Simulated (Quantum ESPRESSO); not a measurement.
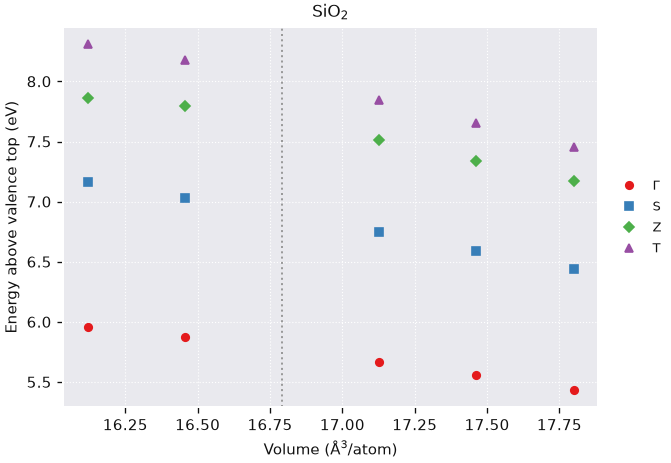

Lowest conduction level at each named k point, counted from the valence-band top at T. In reduced coordinates of the cell that was run, S is (0, 0, −0.5), Z is (0.5, −0.5, −0.5) and T is (−0.5, 0, 0). One run is left out (dotted line).

System: SiO₂, space group Ima2 (No. 46), 12 atoms in the primitive cell. The cell is scaled at fixed shape and fractional positions. At 17.13 Å³/atom, a = 6.98 Å, b = 6.98 Å, c = 6.98 Å, α = 85.08°, β = 109.96°, γ = 138.11°. Level of theory: PBE, SG15 PBE 1.2, no spin polarisation, no spin-orbit coupling, 4×4×4 k mesh, 1197 eV cutoff, Fermi-Dirac smearing of 0.05 eV; code Quantum ESPRESSO 7.5.

| volume | Γ (eV) | S (eV) | Z (eV) | T (eV) | pressure (GPa) |
| --- | --- | --- | --- | --- | --- |
| 16.12 Å³/atom | 5.96 | 7.17 | 7.87 | 8.31 | 10.4 |
| 16.46 Å³/atom | 5.87 | 7.03 | 7.80 | 8.17 | 7.0 |
| 17.13 Å³/atom | 5.67 | 6.74 | 7.51 | 7.84 | 1.1 |
| 17.46 Å³/atom | 5.55 | 6.59 | 7.34 | 7.66 | −1.5 |
| 17.80 Å³/atom | 5.44 | 6.44 | 7.17 | 7.45 | −3.8 |

**Fill in the row for 16.79 Å³/atom.**

Fits through the other points against the logarithm of the volume give 5.77 eV at Γ (a parabola), 6.88 eV at S (a straight line), 7.66 eV at Z (a parabola) and 8.02 eV at T (a parabola). The run itself gives 5.77, 6.89, 7.67 and 8.02 eV, within 0.01 eV of the estimates.

**Which of these conduction levels is lowest, and does that change?**

The lowest is the one at Γ, over the whole range, so among these points the gap stays indirect.

**What are the deformation potentials dE/d ln V?**

Straight lines against ln V have slopes of −5.3 eV at Γ, −7.3 eV at S, −7.2 eV at Z and −8.6 eV at T. The points bend away from straight lines by up to 0.06 eV, so these are means over the range.

LDA, GGA and most meta-GGA functionals understate gaps. The usual form of SiO2 is α-quartz.

Cost: 6 timed runs behind this (PBE single point; inputs of 12 atoms) took 2.9 to 3.1 min of wall time each (median 3 min), on 2 MPI ranks of Arm Neoverse V2. Launch command: `OMP_NUM_THREADS=1 mpirun -n 2 pw.x -nk 2 -in pw.in > pw.out`. The hosts were shared, so the times are rough.
